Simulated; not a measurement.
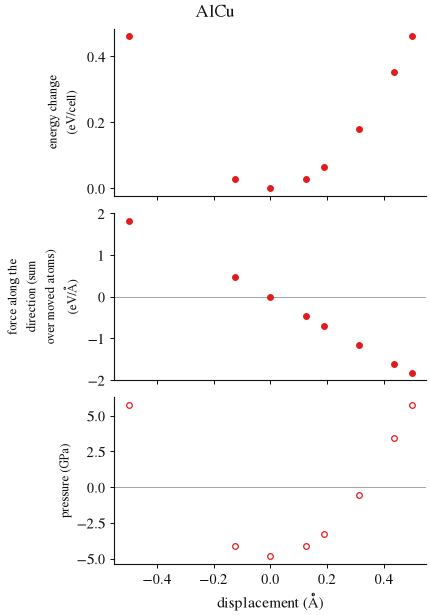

Plotted: energy change, force along the direction (sum over moved atoms) and pressure against displacement for AlCu, space group Pm-3m (No. 221).

The given structure:
```xyz
2
Lattice="2.9975 0.0000 0.0000 0.0000 2.9975 0.0000 0.0000 0.0000 2.9975" Properties=species:S:1:pos:R:3 pbc="T T T"
Al    0.0000    0.0000    0.0000
Cu    1.4988    1.4988    1.4988
```

Method: all atoms of one element of a crystal moved along a line, all else fixed, by plane-wave density functional theory with PAW datasets, free energies less that of the undisturbed cell, pressure positive in compression; scalar-relativistic. Level: PBEsol, no spin polarisation.

wave cutoff 420 eV; k mesh 16×16×16; occupations Gaussian; smearing width 0.15 eV; k shift (0, 0, 0) (mesh steps); start as given; moved element Cu; direction (0, 0, 1) (Cartesian unit vector).

The points at displacement −0.375, −0.125, 0.25 and 0.5 follow from computed ones by symmetry.

The points at displacement −0.3750 Å, −0.2500 Å, 0.0625 Å, 0.2500 Å and 0.3750 Å are left out of the plot. What values does the calculation give there?

| displacement (Å) | energy change (eV/cell) | force along the direction (sum over moved atoms) (eV/Å) | pressure (GPa) |
| --- | --- | --- | --- |
| −0.3750 | 0.2600 | 1.38 | 1.3 |
| −0.2500 | 0.1155 | 0.93 | −2.1 |
| 0.0625 | 0.0072 | −0.23 | −4.7 |
| 0.2500 | 0.1155 | −0.93 | −2.1 |
| 0.3750 | 0.2600 | −1.38 | 1.3 |

Note: reference crystal is not relaxed.

Time and hardware: 9 of the runs behind this (PBEsol single point; inputs of 2 atoms) took 7.9 to 38 s of wall time each (median 28 s), on one thread of AMD EPYC 7R43 (Zen 3) or Intel Xeon at 2.5 GHz (Skylake/Cascade Lake). Launch command: `dft run input.yaml --threads 1 --pin off --max-ram 2560MiB --backend cpu --events-out ev --progress --plain --runs-dir out`. The hosts were shared, so the times are rough. The program was a development build.
